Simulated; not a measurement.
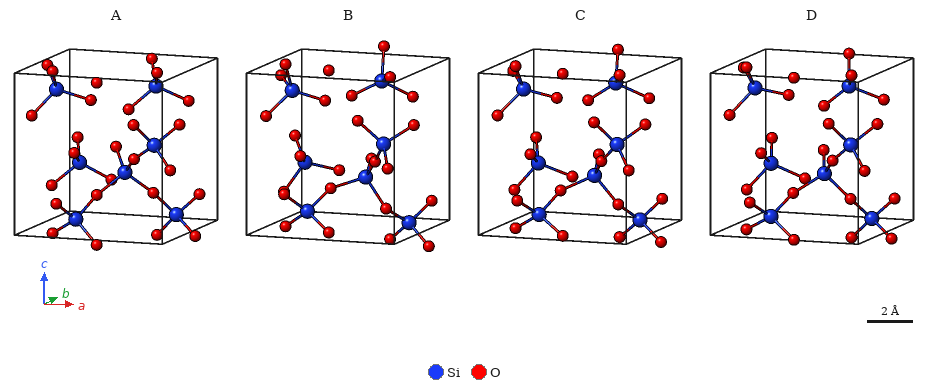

4 geometries from one relaxation of a defect cell of composition Si7O16 (cell charge −4), in shuffled order. The picture is a ball-and-stick view of the cell of the calculation (origin shifted), seen slightly off an axis.

Atoms near the defect were shaken at random by about 0.03 Å in each direction, so part of the fall in energy undoes that.

Theory: DFT PBEsol, scalar-relativistic, plane waves, PAW. Settings: plane-wave cutoff 420 eV; k-point mesh 2 × 2 × 2; occupations gaussian; smearing width 0.02 eV; mesh shifted by (0.5, 0.5, 0.5); collinear spin; atoms relaxed in a fixed cell; force threshold 0.03 eV/Å; at most 40 steps.

**Order the frames from highest to lowest energy.**

A, D, C, B. They are steps 0, 3, 5, 9, at +3.068 eV per cell of the calculation, +0.474 eV per cell of the calculation, +0.140 eV per cell of the calculation relative to the last. The energy falls by 3.068 eV per cell of the calculation in 8 accepted moves (9 points after the start). Largest force component: 5.2 eV/Å at the start, 0.024 eV/Å at the end. 1 step only repeated the SCF at the same geometry. The atom that moves furthest is an O atom (1.21 Å along [2 1 −1]). By element the largest moves are O 1.21 Å, Si 0.45 Å. The cell doesn't change. Near-neighbour distances that change, for instance: O–Si 1.637 → 1.542 Å, O–Si 1.615 → 1.543 Å, O–Si 1.623 → 1.670 Å, O–Si 1.618 → 1.655 Å. Among the angles between lasting bonds that change: Si–O–Si 165.6° → 133.2°, Si–O–Si 147.0° → 164.6°, Si–O–Si 150.5° → 167.7°. The program noted that the starting moments weren't kept.

Limits of the set-up: the periodic images lie only 7.0 Å apart, so the values are limited by the cell's size; the cell is charged, on a uniform background, and energies carry no finite-size correction.

Cost: the PBEsol relaxation behind this (23 atoms in its input) took 60 s of wall time on 8 threads of Arm Neoverse V1, with a peak memory of 1.4 GiB. Command: `dft run input.yaml --threads 8 --pin off --max-ram 16384MiB --backend cpu --events-out ev --progress --plain --runs-dir out`. The host was shared, so the time is rough. The program was a development build.
